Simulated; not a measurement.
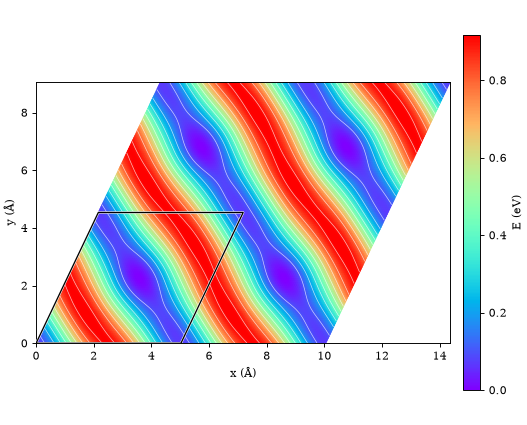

H on a TiAl₃(110) slab cut from the I4/mmm phase, its upper half relaxed before the scan (8 atoms of substrate and one adsorbate in a 1 × 1 cell). H is moved over the surface cell at a fixed height above a rigid substrate; the origin of the map has the adsorbate above Al8; the height is held at 2.20 Å. Places are given modulo a cell vector. The map is drawn in real space over the plane of the surface. Grid: 6 × 6 points; 13 points were computed and 23 follow by symmetry. Energies: eV, counted from the lowest grid point. The runs have no spin polarisation, so an open-shell adsorbate far from the surface lies too high. With one adsorbate in each 1 × 1 cell, its nearest image is 5.0 Å away, so neighbouring adsorbates interact. At a fixed height the lowest place need not be the adsorption site. Method: DFT PBE+D3(BJ), scalar-relativistic, plane waves, PAW. Settings: cutoff 420 eV, k-mesh 6×6×1, gaussian smearing 0.1 eV, no spin polarisation.

Drawn: a smooth colour map with a few white contour lines, the outline of one cell of the 2 × 2 shown. Between grid points the surface is interpolated.

The lowest grid point is at the top site over a surface Ti atom, (3/6, 3/6) of the cell vectors. The highest grid point, (1/6, 2/6) of the cell vectors [nearest 1 Ti at 3.13 Å and 1 Al at 3.09 Å], lies 0.92 eV above the lowest. On the interpolated surface the easiest way out of the lowest well to its copy in the next cell or period passes a barrier of about 0.081 eV. At the lowest point the adsorbate has 1 Ti at 2.26 Å as nearest neighbours, at the highest 1 Ti at 3.13 Å and 1 Al at 3.09 Å.

The scan is repeated with another setting: the height is held at 2.50 Å; all else is set up alike.

**What will the new map look like?**

The lowest place stays at the top site over a surface Ti atom, (3/6, 3/6) of the cell vectors. The span from the lowest to the highest grid point shrinks from 0.92 to 0.67 eV. The easiest pass out of the lowest well goes from about 0.081 to about 0.069 eV on the interpolated surfaces. In the new map: at the lowest point the adsorbate has 1 Ti at 2.56 Å as nearest neighbours, at the highest 1 Ti at 3.36 Å and 1 Al at 3.31 Å.

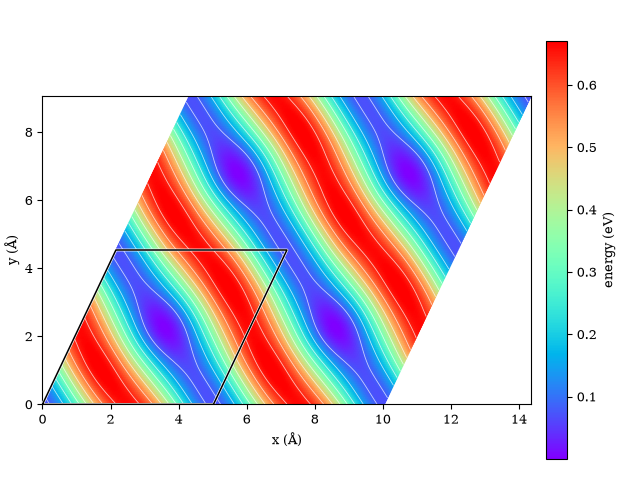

The map after the change, on a colour scale of its own. Drawn: a smooth colour map with a few white contour lines, the outline of one cell of the 2 × 2 shown. Between grid points the surface is interpolated.

PAW datasets: the set soft_1.

Timing: two timed runs behind this (inputs of 9 atoms) needed 6.6 min of wall time each, on one thread of Arm Neoverse V1 or Arm Neoverse V2. Launch command: `dft run input.yaml --threads 1 --pin off --max-ram 3072MiB --backend cpu --events-out ev --progress --plain --runs-dir out`. The hosts were shared, and the program was a development build.
